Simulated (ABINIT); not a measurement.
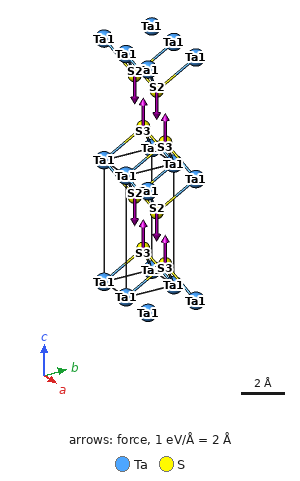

Starting geometry of a crystal of TaS$_{2}$ (set up in P-3m1) with the computed forces as purple arrows. Style: ball-and-stick. Shown: the cell of the calculation, repeated 2 × 1 × 2 with one cell outlined, slightly off an axis.

The run lets cell and atoms move.

The calculation used Kohn-Sham DFT of a periodic cell, LDA, HGH LDA semicore (ABINIT 10.8.3).

Input file:
```
pp_dirpath "./"
pseudos "Ta_sc.hgh, S.hgh"

acell 3*1.0
rprim
     6.3305825175     0.0000000000     0.0000000000
    -3.1652912587     5.4824452809     0.0000000000
     0.0000000000     0.0000000000    11.0737950903
ntypat 2
znucl 73 16
natom 3
typat 1 2 2
chkprim 0
chksymtnons 0
tolsym 1.0e-6
xred
            0.0            0.0            0.0
            2/3            1/3            3/4
            1/3            2/3            1/4

ecut 28.0
ecutsm 0.5

kptopt 1
ngkpt 7 7 4
nshiftk 1
shiftk 0.0 0.0 0.0

ixc 7

nband 17
occopt 3
tsmear 0.00183747

nstep 80
tolvrs 1.0e-12

iomode 3
prteig 0
prtebands 0
prtwf 0
prtden 0

ionmov 2
optcell 2
ntime 50
tolmxf 2.0e-5
dilatmx 1.08
```

Run as
```bash
abinit run.abi > log 2>&1
```

> What follows when this structure is relaxed?

It isn't relaxed: the largest force vector, on S atoms, is 0.71 eV/Å. The atoms end up moving mostly along the starting forces (cosine between the two patterns 1.00). Over 15 geometry steps the energy falls by 22.3 meV per atom. The largest force component goes from 0.71 to under 0.0001 eV/Å. The pressure goes from 1.26 to 0.00 GPa. The largest moves relative to the cell, 0.11 Å, are those of S2 and S3. S3 goes along +c. Ta stays in place. Cell: a = b 3.350 → 3.290 Å (−1.8 %), c 5.860 → 5.683 Å (−3.0 %). Volume −6.5 %. Some distances before and after: Ta1–Ta1 3.350 → 3.290 Å, Ta1–S2 2.426 → 2.443 Å. Bond angles that change, for instance: S2–Ta1–S3 92.7° → 95.3°, Ta1–S3–Ta1 87.3° → 84.7°, S2–Ta1–S2 87.3° → 84.7°. The space group stays P-3m1 (No. 164). The run took 18 min on 1 thread of Intel(R) Xeon(R) Processor @ 2.70GHz, on a shared host, peak memory 0.1 GiB.
